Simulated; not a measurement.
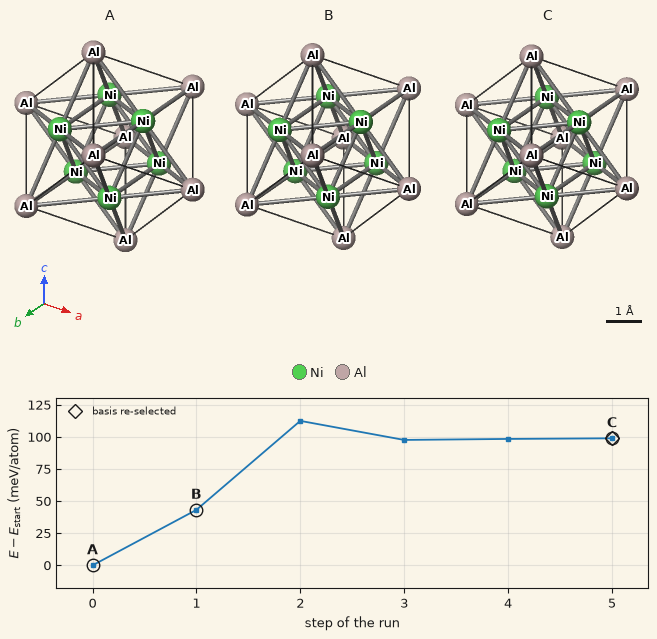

Frames of a relaxation of crystalline AlNi3 (set up in Pm-3m), marked on the history of the run. A ball-and-stick model of the cell of the calculation, seen from a free direction.

The run lets cell and atoms move.

These are results of Kohn-Sham DFT of a periodic cell, PBEsol, built-in PAW, not measurements.

Input file:
```yaml
crystal:
  lattice:
    - [3.5230547267, 0.0, 0.0]
    - [0.0, 3.5230547267, 0.0]
    - [0.0, 0.0, 3.5230547267]
  atoms:
    - { symbol: Ni, position: [0.5, 0.5, 0.0], spin: 1.0 }
    - { symbol: Ni, position: [0.5, 0.0, 0.5], spin: 1.0 }
    - { symbol: Ni, position: [0.0, 0.5, 0.5], spin: 1.0 }
    - { symbol: Al, position: [0.0, 0.0, 0.0] }
hamiltonian:
  xc: pbesol
  pseudopotentials: { kind: paw }
magnetization:
  spin_polarized: true
kpoints:
  mp_grid: { grid: [8, 8, 8] }
scf:
  occupations: { method: fermi_dirac, width: 0.05 }
output:
  forces: true
  stress: true
  eigenvalues: true
relax:
  f_tol: 0.01
  max_steps: 40
  cell: { stress_tol: 0.05, p_target: 30.0 }
```

Command:
```bash
dft run input.yaml --threads 2 --pin off --max-ram 5632MiB --backend cpu --events-out ev --progress --plain --runs-dir out
```

**Describe the path.**

No atom moves by more than 0.005 Å relative to the cell. The drawn cell changes as follows: a = b = c 3.523 → 3.388 Å (−3.8 %); the volume changes by −11.1 %. Among the contacts that change: Ni–Ni 2.491 → 2.396 Å, Al–Ni 2.491 → 2.396 Å. The space group stays Pm-3m (No. 221). Over 4 accepted moves (5 points after the start) the energy rises by 99.0 meV per atom. With the target pressure of 30 GPa, the enthalpy E + pV changes by −128 meV per atom. All forces vanish by symmetry, so only the cell relaxes. Pressure: −0.65 GPa at the start and 30.02 GPa at the end. At 1 point the geometry stayed and the basis and grid were re-selected for the new cell (energy shift of 0.5 meV per atom at most each time). Energy changes below include the shifts from bases selected anew. From step 0 to 1: volume −7.7 %, energy +43.2 meV per atom. From step 1 to 5: volume −3.6 %, energy +55.7 meV per atom.

| step | E − E(0), meV/atom | pressure, GPa | volume, Å³/atom | note |
| --- | --- | --- | --- | --- |
| 0 | 0.00 | -0.65 | 10.932 |  |
| 1 | 43.23 | 18.59 | 10.090 |  |
| 2 | 112.54 | 32.51 | 9.650 |  |
| 3 | 97.68 | 29.86 | 9.726 |  |
| 4 | 98.47 | 30.00 | 9.722 |  |
| 5 | 98.96 | 30.02 | 9.722 | same geometry, new basis |

Timing: the PBEsol cell relaxation behind this (4 atoms in its input) needed 15 s of wall time on 2 threads of Intel Xeon 6975P-C (Granite Rapids), with a peak memory of 0.44 GiB. The host was shared, and the program was a development build.
